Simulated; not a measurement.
**Band-structure calculation of GaAs (part 1 of 2)**

The run: band-structure calculation of GaAs (2 atoms in the cell). Method and program: DFT, HSE06, plane waves, PAW, no spin polarisation (unnamed code).

The structure derives from an entry of the Crystallography Open Database. The geometry comes from this level: r2SCAN (a point of a series of strains). It belongs to a series of runs on one base structure; here: uniaxial_x strain +4.5%. Figures and captions count atoms from 1; the log counts them from 0 in places.

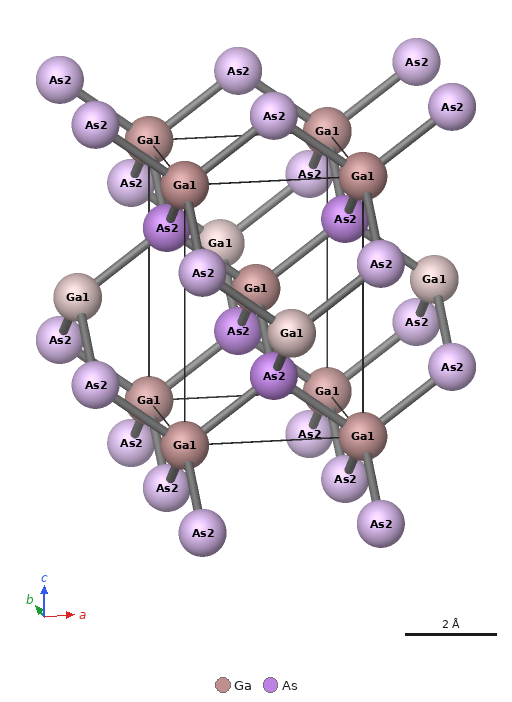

Figure 1. The structure as given in the input (ball-and-stick view of the cell 2 times as large as that of the calculation, set on its symmetry axes, seen slightly off an axis; neighbours outside the cell are drawn fainter; atoms are numbered from 1 in the order of the input). Near neighbours in the crystal (not all of them lie inside the picture): Ga has 4 As at 2.49 Å; As has 4 Ga at 2.49 Å.

### The input
```yaml
crystal:
  lattice:
    - [0.0, 2.8330831925, 2.8330831925]
    - [2.9611385528, 0.0, 2.8330831925]
    - [2.9611385528, 2.8330831925, 0.0]
  atoms:
    - { symbol: Ga, position: [0.0, 0.0, 0.0] }
    - { symbol: As, position: [0.25, 0.25, 0.25] }
kpoints:
  mp_grid: { grid: [6, 6, 6] }
  band_path:
    path:
      - [0.0, 0.0, 0.0]
      - [-0.5, -0.5, 0.0]
      - [-0.375, -0.375, 0.25]
      - [-0.375, 0.0, 0.375]
      - [0.0, 0.0, 0.5]
      - [-0.5, -0.25, 0.25]
    npoints: 1
hamiltonian:
  xc: hse06
scf:
  occupations: { method: fermi_dirac, width: 0.02 }
  n_extra_bands: 4
output:
  forces: true
  stress: true
  eigenvalues: true
  write_density: true
  write_potential: true
  elf: true
  volumetric_format: npy
```

Launch command:
```bash
dft run input.yaml --threads 4 --pin off --max-ram 5529MiB --backend cpu --events-out ev --progress --plain --runs-dir out
```

### Log
```
Warning: output.stress: scf.convergence.dr2_threshold = 1e-7 eV (the SCF's general default) is looser than the 2e-10 eV advised for a printed stress (1e-10 eV for each atom of the cell: 2). What an SCF threshold leaves in a stress goes as its square root, and in the free energy as the threshold itself, and one threshold admits the most on a small cell: of the crystals measured, under no hybrid functional and no lock of the moments, on runs that ended without the residual-converged pass, on stresses that held no estimate of that error, the worst erred by over 100 MPa in a component at 1e-7 eV an atom and by under 5 at 1e-10. Set scf.convergence.dr2_threshold to 2e-10 eV or tighter. The threshold is an SCF's pass mark: one that does not reach it within its budget of iterations ends unconverged, or closes short of it on a stop that the run arms, and scf.convergence.dr2_threshold's page says what that costs each kind of run
Warning: output.stress: scf.exx.energy_threshold = 1e-6 eV is looser than the 2e-8 eV advised for a stress under a hybrid functional (1e-8 eV for each atom of the cell: 2). Every SCF of the exchange loop can meet its threshold on dr2 while the loop round them stops early: no threshold on dr2 bounds what that leaves in the stress. Set scf.exx.energy_threshold to 2e-8 eV or tighter. The threshold is the loop's pass mark: a loop that does not reach it within its budget of cycles ends unconverged, and scf.exx.energy_threshold's page has the law
scf.n_extra_bands = 4 over 14 filled bands (N_el = 28.0): the run solves 18 bands
Engine: dft, x86_64-unknown-linux-gnu
Pseudopotentials: kind: paw
Pseudopotential: Ga, paw, valence charge 13, recommended cutoff 420 eV (normal), Ga.paw
Pseudopotential: As, paw, valence charge 15, recommended cutoff 420 eV (normal), As.paw
Functional definition: HSE06
  parameter a = 0.25
  parameter omega = 0.11/bohr
  exchange = pbe_x - a*pbe_x_sr(omega) + a*exact_x_sr(omega)
  correlation = pbe_c
Crystal: 2 atoms, lattice volume = 47.534 Å³
Basis set: ecut = 420 eV, 909 PW (Γ), exchange–correlation on 54×60×60 points (8 copies of the dense FFT grid, shifted against one another)
Bands: 18, of which v1, the nominal top of the filled ones, is band 14 counted from 1 (13 counted from 0)
Symmetry: 8 space group operations
Space group: I-4m2 (ITA 119), of the structure as read, at distance tolerance 3.6e-5 Å
k-points: 30 of 216 (time reversal used)
Non-local potential: Ga, projectors of the file, l = 0: 2, l = 1: 2, l = 2: 3, l = 3: 1
Non-local potential: As, projectors of the file, l = 0: 2, l = 1: 2, l = 2: 3, l = 3: 1
PAW form: soft (Blöchl's): semilocal exchange-correlation on the pseudo side does not see the compensation charge
PAW frozen core: Ga, regenerated for the run's functional, and the local potential with it (the file was generated under x = pbe(κ = 0.804, μ = 0.2195149727645171), c = pbe(β = 0.06672455060314922))
PAW frozen core: As, regenerated for the run's functional, and the local potential with it (the file was generated under x = pbe(κ = 0.804, μ = 0.2195149727645171), c = pbe(β = 0.06672455060314922))
PAW one-centre angular grid: Ga, 590 points (default); XC on 64 Gauss nodes
PAW one-centre angular grid: As, 590 points (default); XC on 64 Gauss nodes
Initial density: superposition of atomic densities (neutral atoms: chi_scale 0, normalization atom), corrected by the library's trained network
Initial wavefunctions: pseudopotential atomic-orbital guess
Functional: x = pbe(κ = 0.804, μ = 0.2195149727645171), c = pbe(β = 0.06672455060314922), warm-up for x = pbe(κ = 0.804, μ = 0.2195149727645171) + 0.25 (exact − pbe) at short range (hse, ω = 0.20786987370883472 Å⁻¹), c = pbe(β = 0.06672455060314922); HSE06 as pw.x's `hse` composes it (authors' and Libxc's form: `xc: wpbeh`)
SCF iter   1: F=—  HF=-8639.824802 eV  |F-HF|=—  |Δ(HF+E_count)|=         —  Δρ=1.47e-3  dr2=2.00e-3  ethr=1.77e-3  ⟨swp⟩=5.9  Hψ=2069  notcnv=0
preconditioner: auto → Kerker (q_TF=auto, 2.498 Å⁻¹)  [metal: Δε(μ)=0.033 eV  Ē_g=15.250 eV  σ=0.020 eV  W_gap=0.37  n_scr=14 (ndim 8)  ℏωp=22.9 eV  f_vac=0.103  D(μ)=0.27/eV (n_scr^D=0)]
SCF iter   2: F=—  HF=-8639.824612 eV  |F-HF|=—  |Δ(HF+E_count)|=   1.90e-4  Δρ=8.32e-4  dr2=6.62e-4  ethr=7.14e-6  ⟨swp⟩=3.7  Hψ=1499  notcnv=0
SCF iter   3: F=—  HF=-8639.824550 eV  |F-HF|=—  |Δ(HF+E_count)|=   6.17e-5  Δρ=4.74e-4  dr2=2.34e-4  ethr=2.37e-6  ⟨swp⟩=2.0  Hψ=962  notcnv=0
SCF iter   4: F=—  HF=-8639.824557 eV  |F-HF|=—  |Δ(HF+E_count)|=   7.06e-6  Δρ=1.89e-4  dr2=3.11e-5  ethr=8.35e-7  ⟨swp⟩=3.1  Hψ=1202  notcnv=0  defer=1
SCF iter   5: F=—  HF=-8639.824579 eV  |F-HF|=—  |Δ(HF+E_count)|=   2.21e-5  Δρ=9.55e-5  dr2=5.71e-6  ethr=1.11e-7  ⟨swp⟩=3.6  Hψ=1422  notcnv=0
SCF iter   6: F=—  HF=-8639.824583 eV  |F-HF|=—  |Δ(HF+E_count)|=   4.13e-6  Δρ=4.52e-5  dr2=6.09e-7  ethr=2.04e-8  ⟨swp⟩=3.0  Hψ=1382  notcnv=0
iter 7 solved again at ethr=1.27e-10 eV; its pass at ethr=2.17e-9 eV (dr2=3.56e-8 eV) is discarded
SCF iter   7: F=—  HF=-8639.824584 eV  |F-HF|=—  |Δ(HF+E_count)|=   6.94e-7  Δρ=1.09e-5  dr2=3.38e-8  ethr=1.27e-10  ⟨swp⟩=3.3  Hψ=2409  notcnv=0
SCF iter   8: F=—  HF=-8639.824584 eV  |F-HF|=—  |Δ(HF+E_count)|=   9.52e-8  Δρ=4.46e-6  dr2=5.09e-9  ethr=1.21e-10  ⟨swp⟩=3.1  Hψ=1234  notcnv=0
SCF iter   9: F=-8639.824584 eV  HF=-8639.824584 eV  |F-HF|=1.89e-10  |Δ(HF+E_count)|=   7.62e-9  Δρ=7.79e-7  dr2=3.15e-10  ethr=1.82e-11  ⟨swp⟩=3.6  Hψ=1118  notcnv=0
SCF 1 converged in 9 iterations: F = -8639.824584 eV  dr2 = 3.15e-10
  greatest PAW one-centre occupation: 0.999 electrons in one spin orbital (limit 2), on the As atom at site 1 (counted from 0), in its partial waves of l = 2
Initial density: handed on by an earlier stage of this run
Initial wavefunctions: those handed on with the density
Functional: x = pbe(κ = 0.804, μ = 0.2195149727645171) + 0.25 (exact − pbe) at short range (hse, ω = 0.20786987370883472 Å⁻¹), c = pbe(β = 0.06672455060314922); HSE06 as pw.x's `hse` composes it (authors' and Libxc's form: `xc: wpbeh`)
Exchange kernel: α = 0.2500, screened, ω = 0.2079 Å⁻¹, Wigner–Seitz truncation, v(0) = 1046.6964 eV·Å³, q-mesh 6×6×6, nearest image of the exchange supercell L = 24.04 Å, pair-density grid 15×15×15, without the augmentation charges, whose exchange is taken in its separable form by FFT convolution over the k-point mesh (sized by the pseudopotential files, 24×24×24 at the most), smooth part of the exact exchange by density-matrix convolution
Frozen-core exchange: fock
iter 1 solved again at ethr=5.09e-5 eV; its pass at ethr=1.00e-1 eV (dr2=1.43e-2 eV) is discarded
SCF iter   1: F=—  HF=-8641.570793 eV  |F-HF|=—  |Δ(HF+E_count)|=         —  Δρ=1.28e-2  dr2=2.99e-2  ethr=5.09e-5  ⟨swp⟩=4.3  Hψ=3157  notcnv=0
eigensolver tolerance schedule calibrated: the retry pair's looser diagonalisation under-reported the residual by θ = 0.48 (0.14/decade); ethr = c·dr2/N_el runs at the constant in force after the calibration composes with the one it found (an armed cap, an earlier calibration), c = 4.8e-2
preconditioner: auto → none  [insulator: Δε(μ)=0.763 eV  Ē_g=17.942 eV  σ=0.020 eV  W_gap=1.00  n_scr=14 (ndim 8)  ℏωp=22.9 eV  f_vac=0.096  D(μ)=0.00/eV (n_scr^D=0)]
SCF iter   2: F=—  HF=-8641.550973 eV  |F-HF|=—  |Δ(HF+E_count)|=   1.98e-2  Δρ=2.96e-3  dr2=2.61e-3  ethr=4.66e-5  ⟨swp⟩=4.0  Hψ=1763  notcnv=0
SCF iter   3: F=—  HF=-8641.560691 eV  |F-HF|=—  |Δ(HF+E_count)|=   9.72e-3  Δρ=3.18e-3  dr2=1.59e-3  ethr=2.80e-6  ⟨swp⟩=4.1  Hψ=1823  notcnv=0
SCF iter   4: F=—  HF=-8641.560521 eV  |F-HF|=—  |Δ(HF+E_count)|=   1.71e-4  Δρ=1.13e-3  dr2=2.63e-4  ethr=2.59e-6  ⟨swp⟩=3.0  Hψ=1116  notcnv=0
SCF iter   5: F=—  HF=-8641.560533 eV  |F-HF|=—  |Δ(HF+E_count)|=   1.21e-5  Δρ=2.32e-5  dr2=1.62e-5  ethr=3.19e-7  ⟨swp⟩=3.0  Hψ=1008  notcnv=0
SCF iter   6: F=-8641.560723 eV  HF=-8641.560737 eV  |F-HF|=1.43e-5  |Δ(HF+E_count)|=   2.04e-4  Δρ=2.07e-4  dr2=8.34e-6  ethr=3.35e-10  ⟨swp⟩=5.1  Hψ=2321  notcnv=0  defer=2
SCF 2 stopped early in 6 iterations: F = -8641.560723 eV  dr2 = 8.34e-6
hybrid outer 1: dexx = +1.146e-2 eV, tail = 1.09e-4 eV
Exchange kernel: α = 0.2500, screened, ω = 0.2079 Å⁻¹, Wigner–Seitz truncation, v(0) = 1046.6964 eV·Å³, q-mesh 6×6×6, nearest image of the exchange supercell L = 24.04 Å, pair-density grid 15×15×15, without the augmentation charges, whose exchange is taken in its separable form by FFT convolution over the k-point mesh (sized by the pseudopotential files, 24×24×24 at the most), smooth part of the exact exchange by density-matrix convolution
Frozen-core exchange: fock
SCF iter   1: F=—  HF=-8641.560866 eV  |F-HF|=—  |Δ(HF+E_count)|=         —  Δρ=6.45e-5  dr2=1.70e-6  ethr=1.95e-6  ⟨swp⟩=3.3  Hψ=1142  notcnv=0
preconditioner: auto → none  [insulator: Δε(μ)=0.882 eV  Ē_g=17.777 eV  σ=0.020 eV  W_gap=1.00  n_scr=14 (ndim 8)  ℏωp=22.9 eV  f_vac=0.095  D(μ)=0.00/eV (n_scr^D=0)]
SCF iter   2: F=—  HF=-8641.560871 eV  |F-HF|=—  |Δ(HF+E_count)|=   4.76e-6  Δρ=4.14e-5  dr2=5.68e-7  ethr=4.92e-9  ⟨swp⟩=4.1  Hψ=1811  notcnv=0
SCF iter   3: F=—  HF=-8641.560871 eV  |F-HF|=—  |Δ(HF+E_count)|=   6.21e-8  Δρ=1.97e-5  dr2=1.59e-7  ethr=1.68e-9  ⟨swp⟩=2.1  Hψ=968  notcnv=0
SCF iter   4: F=—  HF=-8641.560871 eV  |F-HF|=—  |Δ(HF+E_count)|=   4.63e-7  Δρ=4.21e-6  dr2=1.35e-8  ethr=3.18e-10  ⟨swp⟩=3.2  Hψ=1291  notcnv=0  defer=3
SCF iter   5: F=-8641.560871 eV  HF=-8641.560871 eV  |F-HF|=3.97e-9  |Δ(HF+E_count)|=   6.07e-9  Δρ=1.83e-6  dr2=2.80e-9  ethr=3.34e-11  ⟨swp⟩=4.0  Hψ=1802  notcnv=0
SCF 3 converged in 5 iterations: F = -8641.560871 eV  dr2 = 2.80e-9
  Residual-converged pass: ⟨swp⟩=2.0  Hψ=686  notcnv=0  max |occ|·‖R‖ = 2.4e-6 eV (tolerance 2.4e-6 eV)  dr2=2.80e-9  dr2_onsite=2.76e-9  max |Δocc| = 1.0e-17
```

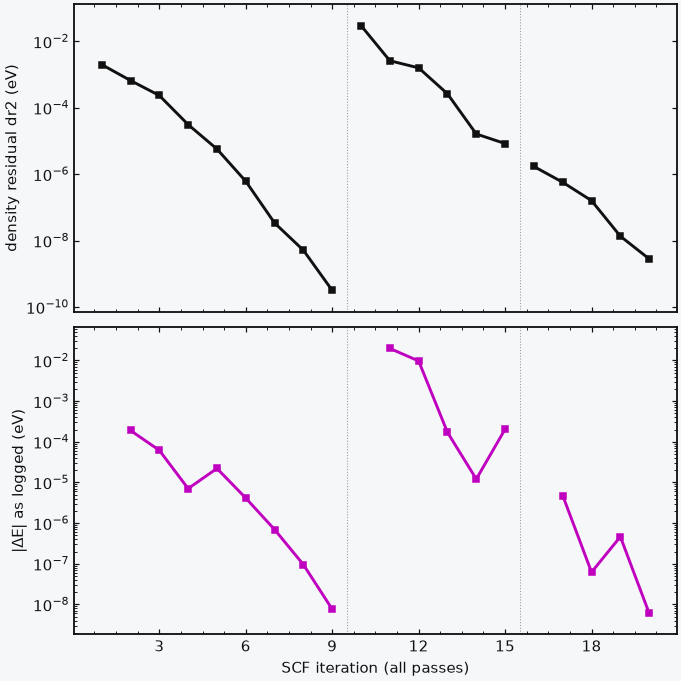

Figure 2. Convergence of the self-consistent field: density residual dr2 and size of the energy change against the SCF iteration. The run starts with a semilocal functional; after that each stretch between dotted lines is one SCF of the hybrid functional between two exact rebuilds of the exchange operator by the outer loop. Early passes are stopped at a loose threshold. The passes take 9, 6 and 5 iterations.

```
hybrid outer 2: dexx = +1.793e-6 eV, tail = 4.70e-8 eV, Δε = 8.32e-3 eV (about 2.67e-4 eV left of the loop's levels)
NSCF: frozen V_eff on 6 k-points
hybrid SCF converged: 2 outer / 11 inner (+9 warm-up), last move |dexx| = 1.79e-6 eV, tail = 4.70e-8 eV
Stability not checked: this state was not tested for a lower state beside it, because the functional holds exact exchange (a hybrid, or Hartree-Fock), whose exchange loop this test does not read (fock_operator; see scf.lower_state_search)
Free energy (F): -8641.560871 eV
Frozen-core exchange: fock
Harris-Foulkes:  -8641.560871 eV  (|F-HF|=3.97e-9)
Internal energy: -8641.560871 eV  (E = F + TS)
E sigma→0 (E₀):  -8641.560871 eV
Fermi energy:    7.656850 eV
--- Per-component energies (eV) ---
  E_band       = -403.737737
  E_kinetic    = 216.286441
  E_local      = -3991.703249  (includes V_loc(G=0)·N_el)
  E_nonlocal   = -244.630513
  E_hartree    = 2007.768669
  E_xc         = -118.757833
  E_vxc        = -109.183412  (∫ρ·V_xc dr)
  E_exx        = -109.202947  (= α·E_x^exact, valence–valence)
  E_paw        = -3746.490311  (= ΣΔE_a)
  E_vpaw       = -71.638920  (= ΣTr[D̂ρ^β])
  E_aug_tail   = -0.000109  (compensation charges beyond the density's cutoff)
  E_ewald      = -2654.183021
  E_core_change = -0.647998  (= ΣΔE_core)
  E_smearing   = -0.000000  (= −TS)
  E_closure    = 0.000000  (closes the sum)
  Σ components = -8641.560871   (vs F -8641.560871, Δ=0.00e0)
```

Time and hardware: the HSE06 single point behind this (2 atoms in its input) took 3.7 min (wall time) on 4 threads of Intel Xeon at 2.5 GHz (Skylake/Cascade Lake), with a peak memory of 1.6 GiB. The host was shared, so the time is rough. The unnamed code was a development build.
